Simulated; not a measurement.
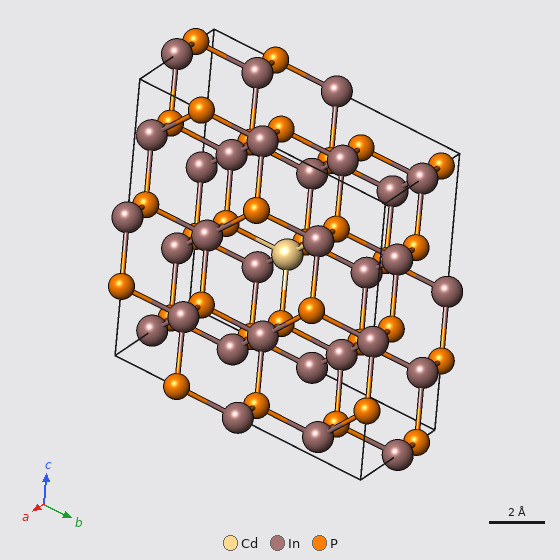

Shown here is a ball-and-stick view of the crystal, taken slightly off an axis. The lines enclose the supercell; boundary atoms appear with their images. The host is InP, in a cell of 32 sites, and the cell carries a charge of -1.

Identify the point defect.

Cadmium on an indium site (a substitutional impurity). It is bonded to four P in a tetrahedral arrangement at about 2.6 Å.

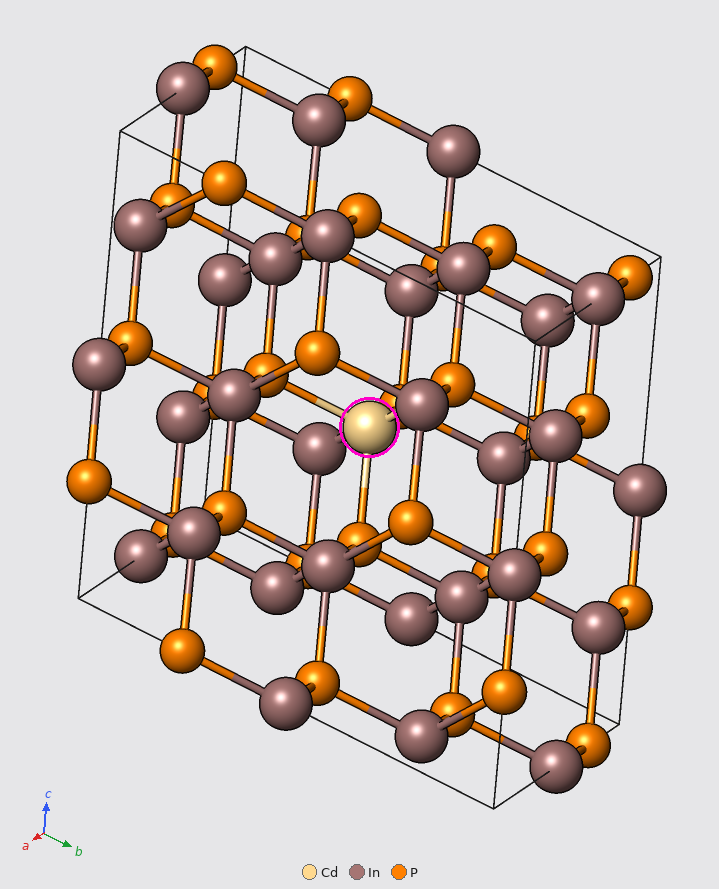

The same cell with a ring at the defect's site.

The atoms were relaxed in the host's cell with DFT PBE, scalar-relativistic, plane waves, PAW.

Timing: a run of the PBE relaxation behind this (32 atoms in its input) needed 48 s of wall time on 4 threads of Arm Neoverse V1, with a peak memory of 1.8 GiB. The machine was shared with other jobs. The program was a development build.
